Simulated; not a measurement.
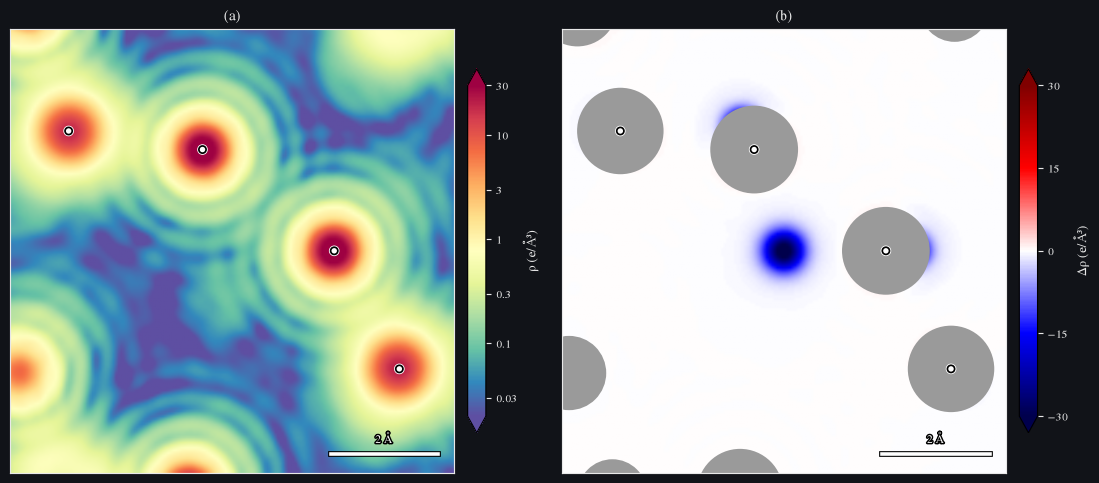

A point defect in Ga2AsP, in a 64-site supercell (relaxed): (a) valence pseudo-density and (b) its difference from the perfect crystal, on a plane through the defect site (centre) and two of its neighbours; periodic copies of the defect may show near the edges. Circles mark nuclei; grey discs cover the cores in (b).

Host space group R3m; k mesh 2×1×1, Gaussian smearing of 0.05 eV; spin-polarised. The host cell comes from a database of computed structures, not from a measurement. Periodic copies of the defect are only 7.9 Å apart, so its states may overlap. The defect started at one place with small seeded moments; other sites and spin states weren't tried.

Level of theory: DFT PBE, scalar-relativistic, plane waves, PAW.

**Which defect is it: interstitial Li, a gallium vacancy or an arsenic vacancy?**

An arsenic vacancy: the site holds no atom, and the density that its bonds or shells gave is missing. Counted by group (filled d shells left out), the cell holds 5 valence electrons fewer than the perfect one, and no moment. The electron count is odd, yet no moment remains: both spins share partly filled bands (by smearing, or filled at some k-points only), which isn't shown to be the ground state.

Run times: 110 s (neutral defect) and 10 s (perfect supercell), on 8 threads of Intel(R) Xeon(R) 6975P-C (Granite Rapids), with other jobs on the host.
